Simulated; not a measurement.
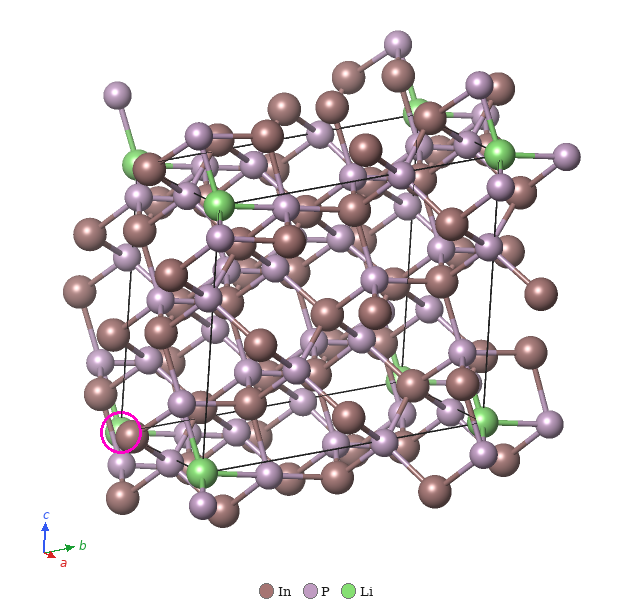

View slightly off an axis, drawn as a ball-and-stick model. The edges of the simulation cell are marked. Periodic images bonded to atoms of the box are shown as well.

The composition is LiIn₁₈P₁₈.

Q: How many neighbours does In have, and of what kind?

A: Each In has four P in a tetrahedral arrangement.

Q: Does the bonding give isolated units, chains, sheets or a framework?

A: The bonds build a three-dimensional framework.

The structure was taken from a structure listed in the Materials Project, repeated into a supercell with a point defect put in. The atoms were relaxed in a fixed cell with the program, DFT PBE, scalar-relativistic, plane waves, PAW.

The PBE relaxation behind this (37 atoms in its input) took 3.4 min of wall time on 4 threads of Arm Neoverse V1, with a peak memory of 3.5 GiB. The host was shared, so the time is rough. The program was a development build.
